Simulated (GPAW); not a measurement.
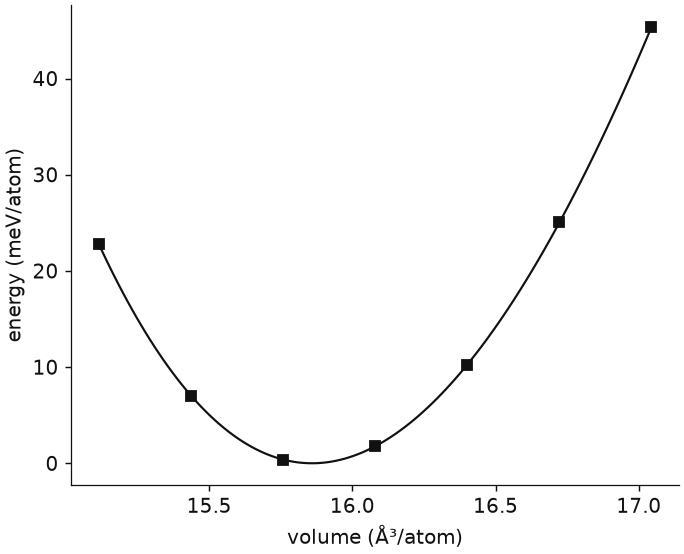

The picture above shows the energy against volume.

How it was computed, with GPAW 26.7.0: PAW DFT in plane waves, on a grid or in atomic orbitals, no spin polarisation; energies at scaled volumes of the given cell, shape and fractions fixed, counted from the fit's minimum, third-order Birch-Murnaghan fit. Level: LDA.

### For which of these solids was it computed?
A. GePt, Pnma (No. 62)
B. Bi, R-3m (No. 166)
C. LiTaO₃, R3c (No. 161)

A, GePt: energy from 0.39 meV/atom to 45.37 meV/atom, V0 15.86 Å³/atom, B0 190 GPa. The others give: Bi, energy from 0.38 meV/atom to 43.19 meV/atom, V0 33.94 Å³/atom, B0 53.4 GPa; LiTaO₃, energy from 0.41 meV/atom to 54.29 meV/atom, V0 10.28 Å³/atom, B0 246 GPa.

For Bi, limits of the calculation: spin-orbit coupling left out, heavy elements; the atomic fractions, and in a volume scan the shape, are frozen while scaling, which makes layered, chain and framework solids too stiff.

For GePt, limits of the calculation: spin-orbit coupling left out, heavy elements; the atomic fractions, and in a volume scan the shape, are frozen while scaling, which makes layered, chain and framework solids too stiff.

For LiTaO₃, limits of the calculation: the atomic fractions, and in a volume scan the shape, are frozen while scaling, which makes layered, chain and framework solids too stiff.

Timing: 3 timed runs behind this (LDA equation of state; inputs of 2 to 10 atoms) took 3.5 to 18 min of wall time each, on one thread of Arm Neoverse V2 or Intel Xeon 6975P-C (Granite Rapids). The hosts were shared, so the times are rough.
